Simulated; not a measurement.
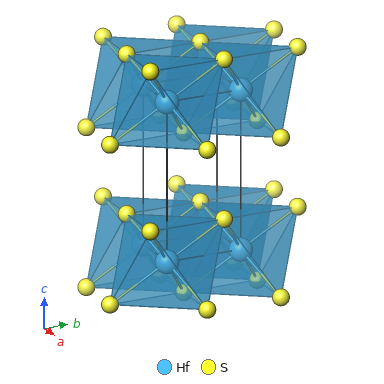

System: HfS₂, space group P-3m1 (No. 164). The picture shows the cell.

Structure:
```xyz
3
Lattice="3.6063 0.0000 0.0000 -1.8032 3.1232 0.0000 0.0000 0.0000 5.7701" Properties=species:S:1:pos:R:3 pbc="T T T"
Hf    0.0000    0.0000    0.0000
S     1.8032    1.0411    4.3140
S     0.0000    2.0821    1.4561
```

Method: energy, stress and cell of a relaxed crystal along a series of strains, atoms and what the cell freedom names relaxed within the symmetry; plane waves with PAW datasets, Γ-centred k mesh; energies extrapolated to zero smearing. Level: PBE with D3(BJ), no spin polarisation.

wave cutoff 420 eV; k mesh 9×9×6; occupations Gaussian; smearing width 0.02 eV; strain kind uniaxial along a; cell freedom lengths b and c free, angles held.

Predict the energy change against strain. The strain takes the values −4.5, −3.0, −1.5, 0.0, 1.5, 3.0 %.

The energy rises on both sides of the starting structure, which is therefore the lowest of these points. The energy change is 20.85 meV/atom at strain −4.5 % and 7.98 meV/atom at 3.0 %; the lowest computed point is at strain 0.0 % (0.00 meV/atom), and no other minimum shows.

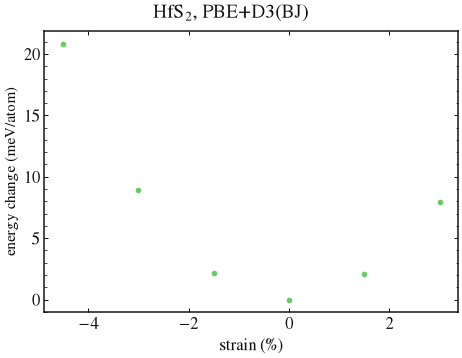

Limits of the calculation: a crossing between the sampled k points may be missed; odd k mesh can miss points on the zone edge.

Wall time of the runs with 3 atoms in the input: PBE+D3(BJ) single point, 2.2 s on one thread of AMD EPYC 9R45 (Zen 5); PBE+D3(BJ) cell relaxation (5 runs), 3 to 3.3 min each on one thread (processor not recorded). This isn't a like-for-like benchmark. Some hosts were shared with other jobs. The program was a development build.
